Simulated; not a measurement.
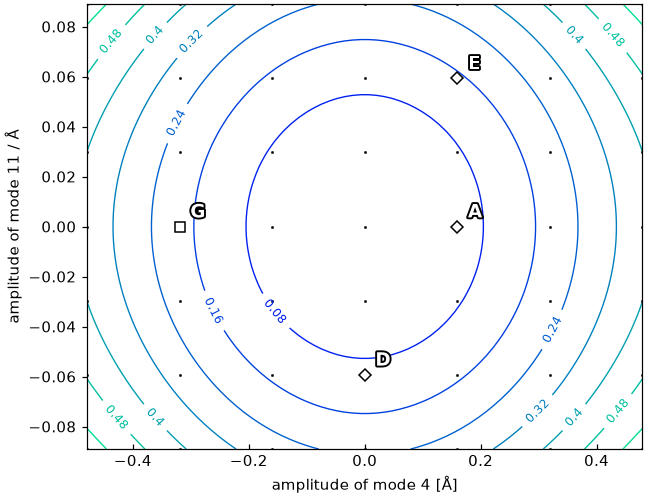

Te2Mo (P6_3/mmc, No. 194; 6 atoms in the cell). The energy is mapped over two normal modes frozen in (zone-centre modes of the 6-atom cell of this scan). Coordinates scanned: (1) amplitude of mode 4 (39 cm⁻¹), largest displacement; (2) amplitude of mode 11 (175 cm⁻¹), largest displacement. Nothing is relaxed (the cell and all other modes fixed). Grid: 7 × 7 points; 16 points were computed and 33 follow by symmetry. Points are written as (first, second). All energies are given in eV per cell relative to the lowest grid point. Level of theory: DFT PBEsol+D3(BJ), scalar-relativistic, plane waves, PAW. Settings: cutoff 420 eV, k-mesh 12×12×4 in the order of the run's cell vectors, gaussian smearing 0.03 eV, no spin polarisation.

Drawn: contour lines labelled in eV, dots at the grid points, lettered points. Between grid points the surface is interpolated.

Q: Rank the lettered points by energy, lowest first.

A: A (0.049 eV), D (0.101 eV), E (0.150 eV), G (0.185 eV).

Q: What kind of point is each of A, E, G: minimum, saddle, maximum or slope?

A: A: on a slope; E: on a slope; G: on a slope. (In these two coordinates alone; a stationary point may lie a little off the grid point.)

PAW datasets: the set soft_1.

Run time: the run behind this (6 atoms in its input) took 27 min of wall time on 2 threads of Arm Neoverse N1. Command: `dft run input.yaml --threads 2 --pin off --max-ram 4096MiB --backend cpu --events-out ev --progress --plain --runs-dir out`. The host was shared, so the time is rough. The program was a development build.
